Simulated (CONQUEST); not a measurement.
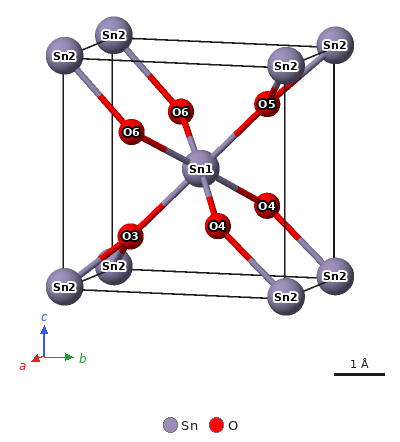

**Figure 1.** The structure as given in the input (ball-and-stick view of the cell of the calculation, seen slightly off an axis; atoms are numbered from 1 in the order of the input). Near neighbours in the crystal (not all of them lie inside the picture): Sn has 6 O at 2.00 to 2.14 Å; O has 3 Sn at 2.00 to 2.14 Å.

## Run report: SnO$_{2}$, single-point calculation (part 1 of 2)

- system: SnO$_{2}$ (P1, 6 atoms in the cell)
- method: Kohn-Sham DFT of a periodic cell, PBE, PseudoDojo NC PBE, no spin polarisation (CONQUEST 1.3)

The structure derives from an entry of the Crystallography Open Database. It belongs to a series of runs on one base structure; here: atoms moved at random by about 0.05 A.

Input file
```
IO.Title SnO2
IO.Coordinates coords.dat
IO.FractionalAtomicCoords T
IO.Iprint 2
IO.Iprint_init 1
General.NumberOfSpecies 2
General.PseudopotentialType hamann
AtomMove.TypeOfRun static
AtomMove.FullStress T
Grid.GridCutoff 150
DM.SolutionMethod ordern
DM.L_range 12
DM.LVariations 60
minE.LTolerance 1e-6
minE.SCTolerance 1e-5
SC.MaxIters 100
IO.AtomChargeOutput T
%block ChemicalSpeciesLabel
1 118.710 Sn
2 16.000 O
%endblock
```

Run as:
```bash
OMP_NUM_THREADS=1 Conquest
```

Log
```
Simulation cell dimensions:     6.0216 a0 x     8.9535 a0 x     8.9535 a0

      Atomic coordinates (a0)
         Atom         X         Y         Z  Species
            1    2.9955    4.5619    4.4646        1
            2    6.0109    0.0550    0.0874        1
            3    3.0442    1.7433    1.7242        2
            4    0.0206    6.2605    2.7101        2
            5    3.0702    7.2729    7.0906        2
            6    5.9471    2.7442    6.1918        2
        This calculation includes non-local pseudopotentials,
         with a maximum core radius of      7.58370955

WARNING: S range greater than L !     15.723098773150     12.000000000000

    Job title: SnO2
    Job to be run: static calculation

    Ground state search:
      Support functions represented with PAO basis
      1:1 PAO to SF mapping
      Non-spin-polarised electrons
      Solving for the K matrix using order N with LNV

    Integration grid size:     36 x   60 x   60

    Integration grid spacing:  0.167 a0 x 0.149 a0 x 0.149 a0

    Number of species:  2
    --------------------------------------------------------
    |   #  mass (au)  Charge (e)  SF Rad (a0)  NSF  Label  |
    --------------------------------------------------------
    |   1    118.710      14.000        7.862    9  Sn     |
    |   2     16.000       6.000        5.185    4  O      |
    --------------------------------------------------------
          SCF tolerance:                 0.00001000
          SCF iterations:               100
          O(N) tolerance:                0.00000100
          O(N) iterations:               60

          Density Matrix range  = 12.0000 a0

    The functional used will be GGA PBE96

           radial cut-off to be used is taken to be max PAO cut-off radius for this species:    7.583710

           greatest ang. mom. for making density from PAOs:  2

           radial cut-off to be used is taken to be max PAO cut-off radius for this species:    4.914330

           greatest ang. mom. for making density from PAOs:  1
    Minimum blocs/proc is     2025. Maximum blocs/proc is     2025
    set_atom_dens: In set_atomic_density, electrons :      52.000000000000
    InvS: starting loop
    InvS: Iter:   1   omega:      0.94346 deltaomega:      0.94346 R:      0.16658
    InvS: Iter:   2   omega:      0.89488 deltaomega:     -0.04858 R:      0.16223
    InvS: Iter:   3   omega:      0.81454 deltaomega:     -0.08034 R:      0.15478
    InvS: Iter:   4   omega:      0.69449 deltaomega:     -0.12005 R:      0.14292
    InvS: Iter:   5   omega:      0.53439 deltaomega:     -0.16010 R:      0.12537
    InvS: Iter:   6   omega:      0.35725 deltaomega:     -0.17715 R:      0.10250
    InvS: Iter:   7   omega:      0.21711 deltaomega:     -0.14013 R:      0.07991
    InvS: Iter:   8   omega:      0.13752 deltaomega:     -0.07959 R:      0.06360
    InvS: Iter:   9   omega:      0.08210 deltaomega:     -0.05542 R:      0.04914
    InvS: Iter:  10   omega:      0.03690 deltaomega:     -0.04520 R:      0.03294
    InvS: Iter:  11   omega:      0.01136 deltaomega:     -0.02554 R:      0.01828
    InvS: Iter:  12   omega:      0.00367 deltaomega:     -0.00769 R:      0.01039
    InvS: Iter:  13   omega:      0.00512 deltaomega:      0.00145 R:      0.01227
    InvS: truncation error reached after  13 iterations

    Screened ion int: energy:    -170.136737964418 Ha

    new_SC_potl: Starting.  Tolerance:  0.10000E-04

    PulayMixSC: Starting Pulay mixing, A_up =  0.500 A_dn =  0.500
    PulayMixSC: Spin non-polarised calculation.

    FindDM: tol:    0.0000010000  number of L iterations:    60
    InitMcW: electrons:       52.00 orbitals:       68.00
    InitMcW: SX is           33.617506
    InitMcW: SX/no is         0.988750
    InitMcW: mubar, lambda for spin = 1 are:        -0.199984        0.892451
    McWMin: iteration   1 energy for spin 1      -13.994010 Ha mid-point:         0.745554
    McWMin: iteration   2 energy for spin 1      -14.112014 Ha mid-point:         0.750408
    McWMin: iteration   3 energy for spin 1      -14.261948 Ha mid-point:         0.750734
    McWMin: iteration   4 energy for spin 1      -14.444403 Ha mid-point:         0.748112
    McWMin: iteration   5 energy for spin 1      -14.649773 Ha mid-point:         0.745132
    McWMin: iteration   6 energy for spin 1      -14.863584 Ha mid-point:         0.747340
    McWMin: iteration   7 energy for spin 1      -15.091930 Ha mid-point:         0.753913
    McWMin: iteration   8 energy for spin 1      -15.351597 Ha mid-point:         0.757399
    McWMin: iteration   9 energy for spin 1      -15.632391 Ha mid-point:         0.750413
    McWMin: iteration  10 energy for spin 1      -15.906682 Ha mid-point:         0.740539
    McWMin: iteration  11 energy for spin 1      -16.137765 Ha mid-point:         0.740670
    McWMin: iteration  12 energy for spin 1      -16.306724 Ha mid-point:         0.754046
    McWMin: iteration  13 energy for spin 1      -16.438784 Ha mid-point:         0.762647
    McWMin: iteration  14 energy for spin 1      -16.555119 Ha mid-point:         0.761219
    McWMin: iteration  15 energy for spin 1      -16.660383 Ha mid-point:         0.750304
    McWMin: iteration  16 energy for spin 1      -16.757255 Ha mid-point:         0.722532
    McWMin: iteration  17 energy for spin 1      -16.841758 Ha mid-point:         0.682700
    McWMin: iteration  18 energy for spin 1      -16.904819 Ha mid-point:         0.640125
    McWMin: iteration  19 energy for spin 1      -16.939820 Ha mid-point:         0.604356
    McWMin: iteration  20 energy for spin 1      -16.950570 Ha mid-point:         0.577324
    McWMin: rounding error found, spin:   1        0.577324      -16.950570        0.553937      -16.947494
    McWMin: after  21 iterations, energy is       -33.894988 Ha

    earlyDM: starting
    earlyDM: iteration:   1 Energy:       -33.874334 Ha Residual:     0.728337E+00
    earlyDM: dE        -0.033222 Ha linearity:         0.010239
    earlyDM: iteration:   2 Energy:       -33.907555 Ha Residual:     0.720764E+00
    earlyDM: transition to lateDM after   2 iterations
    lateDM:  iteration:   1 Energy:       -33.907555 Ha Residual:     0.495695E+00
    lateDM: R2 is     0.702030E+00
    lateDM: Residual before electron gradient correction:     0.646609E+00
    lateDM: New residual:     0.456157E+00
    lateDM:  iteration:   2 Energy:       -34.248797 Ha Residual:     0.456157E+00
    lateDM: R2 is     0.652158E+00
    lateDM: Residual before electron gradient correction:     0.653154E+00
    lateDM: New residual:     0.452997E+00
    lateDM:  iteration:   3 Energy:       -35.000386 Ha Residual:     0.452997E+00
    lateDM: R2 is     0.583233E+00
    lateDM: Residual before electron gradient correction:     0.944249E+00
    lateDM: New residual:     0.583066E+00
    lateDM:  iteration:   4 Energy:       -35.081559 Ha Residual:     0.583066E+00
    lateDM: R2 is     0.736981E+00
    lateDM: Residual before electron gradient correction:     0.654364E+00
    lateDM: New residual:     0.442214E+00
    lateDM:  iteration:   5 Energy:       -35.467616 Ha Residual:     0.442214E+00
    lateDM: R2 is     0.552055E+00
    lateDM: Residual before electron gradient correction:     0.507915E+00
    lateDM: New residual:     0.346761E+00
    lateDM:  iteration:   6 Energy:       -35.363591 Ha Residual:     0.346761E+00
    lateDM: R2 is     0.564234E+00
    lateDM: Residual before electron gradient correction:     0.342612E+00
    lateDM: New residual:     0.233884E+00
    lateDM:  iteration:   7 Energy:       -35.859804 Ha Residual:     0.233884E+00
    lateDM: R2 is     0.421583E+00
    lateDM: Residual before electron gradient correction:     0.165792E+00
    lateDM: New residual:     0.120353E+00
    lateDM:  iteration:   8 Energy:       -36.286374 Ha Residual:     0.120353E+00
    lateDM: R2 is     0.287443E+00
    lateDM: Residual before electron gradient correction:     0.917459E-01
    lateDM: New residual:     0.602421E-01
    lateDM:  iteration:   9 Energy:       -36.474574 Ha Residual:     0.602421E-01
    lateDM: R2 is     0.209193E+00
    lateDM: Residual before electron gradient correction:     0.506340E-01
    lateDM: New residual:     0.344843E-01
    lateDM:  iteration:  10 Energy:       -36.561030 Ha Residual:     0.344843E-01
    lateDM: R2 is     0.158700E+00
    lateDM: Residual before electron gradient correction:     0.266628E-01
    lateDM: New residual:     0.180689E-01
[... 14 further cycles ...]
    lateDM:  iteration:  25 Energy:       -36.712081 Ha Residual:     0.276346E-04
    lateDM: R2 is     0.462382E-02
    lateDM: Residual before electron gradient correction:     0.341778E-03
    lateDM: New residual:     0.163096E-04
    lateDM:  iteration:  26 Energy:       -36.712139 Ha Residual:     0.163096E-04
    lateDM: R2 is     0.349059E-02
    lateDM: Residual before electron gradient correction:     0.370137E-03
    lateDM: New residual:     0.927011E-05
    lateDM:  iteration:  27 Energy:       -36.712169 Ha Residual:     0.927011E-05
    lateDM: R2 is     0.259521E-02
    lateDM: Residual before electron gradient correction:     0.403103E-03
    lateDM: New residual:     0.515872E-05
    lateDM:  iteration:  28 Energy:       -36.712186 Ha Residual:     0.515872E-05
    lateDM: R2 is     0.198895E-02
    lateDM: Residual before electron gradient correction:     0.413050E-03
    lateDM: New residual:     0.340750E-05
    lateDM:  iteration:  29 Energy:       -36.712193 Ha Residual:     0.340750E-05
    lateDM: R2 is     0.183576E-02
    lateDM: Residual before electron gradient correction:     0.414982E-03
    lateDM: New residual:     0.317341E-05
    lateDM:  iteration:  30 Energy:       -36.712195 Ha Residual:     0.317341E-05
    lateDM: R2 is     0.205135E-02
    lateDM: Residual before electron gradient correction:     0.418337E-03
    lateDM: New residual:     0.265824E-05
    lateDM:  iteration:  31 Energy:       -36.712196 Ha Residual:     0.265824E-05
    lateDM: R2 is     0.153771E-02
    lateDM: Residual before electron gradient correction:     0.428858E-03
    lateDM: New residual:     0.168200E-05
    lateDM:  iteration:  32 Energy:       -36.712200 Ha Residual:     0.168200E-05
    lateDM: R2 is     0.116785E-02
    lateDM: Residual before electron gradient correction:     0.434565E-03
    lateDM: New residual:     0.120474E-05
    lateDM:  iteration:  33 Energy:       -36.712203 Ha Residual:     0.120474E-05
    lateDM: R2 is     0.116465E-02
    lateDM: Residual before electron gradient correction:     0.434618E-03
    lateDM: New residual:     0.119190E-05
    lateDM:  iteration:  34 Energy:       -36.712203 Ha Residual:     0.119190E-05
    lateDM: R2 is     0.111162E-02
    lateDM: Residual before electron gradient correction:     0.439034E-03
    lateDM: New residual:     0.878971E-06

    lateDM: reached residual of     0.878971E-06 after  34 iterations

          Harris-Foulkes Energy            :      -223.837010872341523 Ha
          (TS=0 as O(N) or entropic contribution is negligible)
          DFT Total Energy                 :      -223.122270240944999 Ha
          Total number of electrons        :        51.999999999998863
    PulayMixSC: Pulay iteration     1 residual:              0.83703E-02

    FindDM: tol:    0.0000010000  number of L iterations:    60

    earlyDM: starting
    earlyDM: iteration:   1 Energy:       -34.590525 Ha Residual:     0.354069E-01
    earlyDM: dE        -0.002344 Ha linearity:         0.010150
    earlyDM: iteration:   2 Energy:       -34.592869 Ha Residual:     0.348979E-01
    earlyDM: transition to lateDM after   2 iterations
    lateDM:  iteration:   1 Energy:       -34.592869 Ha Residual:     0.347632E-01
    lateDM: R2 is     0.185103E+00
    lateDM: Residual before electron gradient correction:     0.121203E-01
    lateDM: New residual:     0.101949E-01
    lateDM:  iteration:   2 Energy:       -34.724217 Ha Residual:     0.101949E-01
    lateDM: R2 is     0.878672E-01
    lateDM: Residual before electron gradient correction:     0.719785E-02
    lateDM: New residual:     0.540793E-02
    lateDM:  iteration:   3 Energy:       -34.749911 Ha Residual:     0.540793E-02
    lateDM: R2 is     0.634200E-01
    lateDM: Residual before electron gradient correction:     0.421252E-02
    lateDM: New residual:     0.341202E-02
    lateDM:  iteration:   4 Energy:       -34.756499 Ha Residual:     0.341202E-02
    lateDM: R2 is     0.506156E-01
    lateDM: Residual before electron gradient correction:     0.252526E-02
    lateDM: New residual:     0.188727E-02
    lateDM:  iteration:   5 Energy:       -34.763039 Ha Residual:     0.188727E-02
    lateDM: R2 is     0.376873E-01
    lateDM: Residual before electron gradient correction:     0.176742E-02
    lateDM: New residual:     0.107607E-02
    lateDM:  iteration:   6 Energy:       -34.766809 Ha Residual:     0.107607E-02
    lateDM: R2 is     0.285851E-01
    lateDM: Residual before electron gradient correction:     0.125760E-02
    lateDM: New residual:     0.587574E-03
    lateDM:  iteration:   7 Energy:       -34.769358 Ha Residual:     0.587574E-03
    lateDM: R2 is     0.209029E-01
    lateDM: Residual before electron gradient correction:     0.113864E-02
    lateDM: New residual:     0.355674E-03
    lateDM:  iteration:   8 Energy:       -34.770421 Ha Residual:     0.355674E-03
    lateDM: R2 is     0.164153E-01
    lateDM: Residual before electron gradient correction:     0.106618E-02
    lateDM: New residual:     0.217353E-03
    lateDM:  iteration:   9 Energy:       -34.771073 Ha Residual:     0.217353E-03
    lateDM: R2 is     0.127988E-01
    lateDM: Residual before electron gradient correction:     0.104958E-02
    lateDM: New residual:     0.126920E-03
    lateDM:  iteration:  10 Energy:       -34.771509 Ha Residual:     0.126920E-03
    lateDM: R2 is     0.985255E-02
    lateDM: Residual before electron gradient correction:     0.102529E-02
    lateDM: New residual:     0.799326E-04
    lateDM:  iteration:  11 Energy:       -34.771730 Ha Residual:     0.799326E-04
    lateDM: R2 is     0.808919E-02
    lateDM: Residual before electron gradient correction:     0.107591E-02
    lateDM: New residual:     0.587976E-04
    lateDM:  iteration:  12 Energy:       -34.771858 Ha Residual:     0.587976E-04
    lateDM: R2 is     0.702820E-02
    lateDM: Residual before electron gradient correction:     0.109576E-02
    lateDM: New residual:     0.416166E-04
    lateDM:  iteration:  13 Energy:       -34.771989 Ha Residual:     0.416166E-04
    lateDM: R2 is     0.581624E-02
    lateDM: Residual before electron gradient correction:     0.114650E-02
    lateDM: New residual:     0.271341E-04
    lateDM:  iteration:  14 Energy:       -34.772102 Ha Residual:     0.271341E-04
    lateDM: R2 is     0.463857E-02
    lateDM: Residual before electron gradient correction:     0.118045E-02
    lateDM: New residual:     0.179954E-04
    lateDM:  iteration:  15 Energy:       -34.772171 Ha Residual:     0.179954E-04
    lateDM: R2 is     0.380648E-02
    lateDM: Residual before electron gradient correction:     0.122748E-02
    lateDM: New residual:     0.120766E-04
```
